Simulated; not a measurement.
A series of calculations on Au

### Vibrations

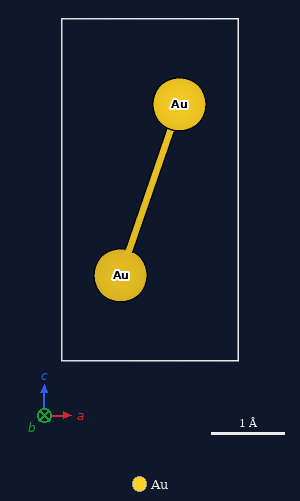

Normal modes of a crystal of Au at 0.98 times its rest volume, at the zone centre. The picture is a ball-and-stick view of the conventional cell, seen along the b axis. Lengths and directions refer to the drawn axes.

Computed with an electronic-structure code, DFT LDA, scalar-relativistic, plane waves, PAW.

The input:
```yaml
crystal:
  lattice:
    - [1.4097481454, -2.4419874023, 0.0]
    - [1.4097481454, 2.4419874023, 0.0]
    - [0.0, 0.0, 4.7242342881]
  atoms:
    - { symbol: Au, position: [0.6666414369, 0.3333585631, 0.25] }
    - { symbol: Au, position: [0.3333585631, 0.6666414369, 0.75] }
basis:
  ecutwfc: 420
kpoints:
  mp_grid: { grid: [18, 18, 10] }
hamiltonian:
  xc: lda
scf:
  occupations: { method: fermi_dirac, width: 0.15 }
output:
  eigenvalues: true
phonons:
  method: dfpt
  eigenvectors: true
```

Launched with:
```bash
dft run input.yaml --threads 1 --pin off --max-ram 3072MiB --backend cpu --events-out ev --progress --plain --runs-dir out
```

The frequencies depend somewhat on the k-mesh and the smearing.

Which optical modes does it have, at what frequencies, and is it stable there?

Answer. The calculation's cell holds 2 atoms, so there are 3 optical modes, in 2 levels. The optical modes span E₂g + B₁g. No level is unstable.

```tsv
level	symmetry	frequency (cm⁻¹)	activity
1	E₂g	43	Raman-active
2	B₁g	162	silent
```

The displacement patterns (one member of each degenerate set):

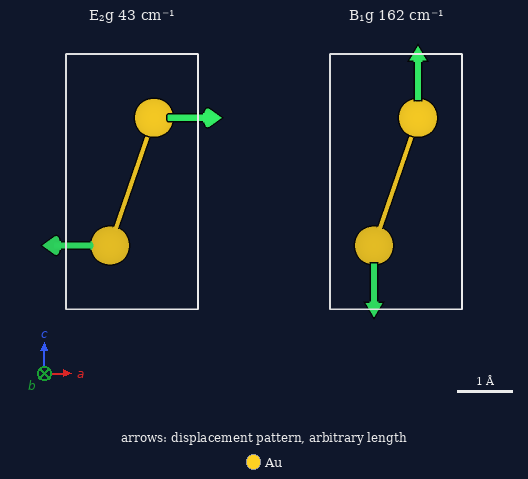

### One mode

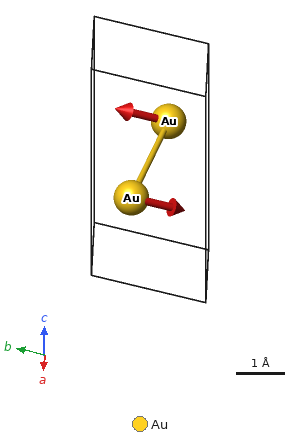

One vibrational mode of a crystal of Au at the zone centre. The red arrows are the displacements of the atoms (eigenvector over the root of the mass), of arbitrary overall length and sign. The picture is a ball-and-stick view of the conventional cell, seen from a free direction. Lengths and directions refer to the drawn axes.

The calculation used DFT LDA, scalar-relativistic, plane waves, PAW. Set-up: plane-wave cutoff 420 eV; k-point mesh 18 × 18 × 10; occupations fermi dirac; smearing width 0.15 eV; no spin polarisation.

The frequencies depend somewhat on the k-mesh and the smearing.

Question: Give the symmetry, activity and frequency of this mode.

Answer: This is the E₂g mode (doubly degenerate; one member of the set is drawn) at 4.9 meV, the lowest optical level, Raman-active by symmetry. All motion is along b; atoms of one kind move against one another, with no net shift of their sublattice.

### Softest mode

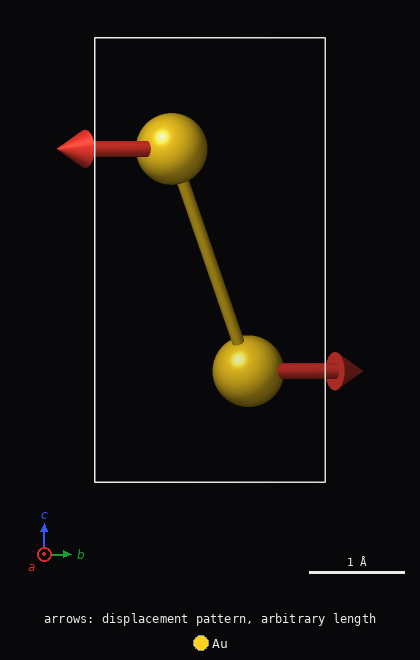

The lowest optical mode of a crystal of Au relaxed at 10 GPa, space group P6₃/mmc (No. 194), at the zone centre. The red arrows are the displacements of the atoms (eigenvector over the root of the mass), of arbitrary overall length and sign. The picture is a ball-and-stick view of the conventional cell, seen along the a axis. Lengths and directions refer to the drawn axes.

These are results of DFT LDA, scalar-relativistic, plane waves, PAW, not measurements.

Input
```yaml
crystal:
  lattice:
    - [1.3986073045, -2.4224589112, 0.0]
    - [1.3986073045, 2.4224589112, 0.0]
    - [0.0, 0.0, 4.678714695]
  atoms:
    - { symbol: Au, position: [0.6666666667, 0.3333333333, 0.25] }
    - { symbol: Au, position: [0.3333333333, 0.6666666667, 0.75] }
basis:
  ecutwfc: 420
kpoints:
  mp_grid: { grid: [18, 18, 10] }
hamiltonian:
  xc: lda
scf:
  occupations: { method: fermi_dirac, width: 0.15 }
output:
  eigenvalues: true
phonons:
  method: dfpt
  eigenvectors: true
```

Command:
```bash
dft run input.yaml --threads 1 --pin off --max-ram 3072MiB --backend cpu --events-out ev --progress --plain --runs-dir out
```

The frequencies depend somewhat on the k-mesh and the smearing.

### Is this crystal at a minimum with respect to the drawn distortion?

Yes: this softest mode has a real frequency, and so have all others here. That speaks for this wave vector alone: the rest of the zone isn't judged here. This is the E₂g mode (doubly degenerate; one member of the set is drawn) at 48 cm⁻¹, the lowest optical level, Raman-active by symmetry. All motion is along b; atoms of one kind move against one another, with no net shift of their sublattice.

### Softest mode

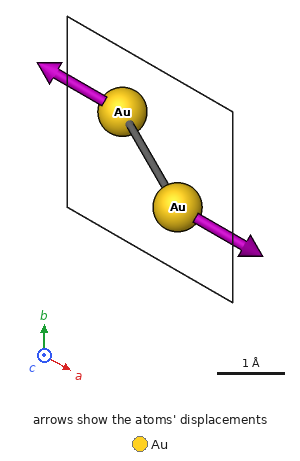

The lowest optical mode of a crystal of Au at 1.02 times its rest volume, space group P6₃/mmc (No. 194), at the zone centre. The purple arrows are the displacements of the atoms (eigenvector over the root of the mass), of arbitrary overall length and sign. A ball-and-stick model of the conventional cell, seen along the c axis. Lengths and directions refer to the drawn axes.

Method: DFT LDA, scalar-relativistic, plane waves, PAW. Settings: plane-wave cutoff 420 eV; k-point mesh 18 × 18 × 10; occupations fermi dirac; smearing width 0.15 eV; no spin polarisation.

The frequencies depend somewhat on the k-mesh and the smearing.

Q: Is the structure stable against all modes at this point?

A: Yes: this softest mode has a real frequency, and so have all others here. That speaks for this wave vector alone: the rest of the zone isn't judged here. This is the E₂g mode (doubly degenerate; one member of the set is drawn) at 36 cm⁻¹, the lowest optical level, Raman-active by symmetry. All motion is along a; atoms of one kind move against one another, with no net shift of their sublattice.

Run times: 4 timed runs behind this (LDA phonon) took 74 s to 1.8 min of wall time each, on one thread of Arm Neoverse V2. The hosts were shared, and the program was a development build.
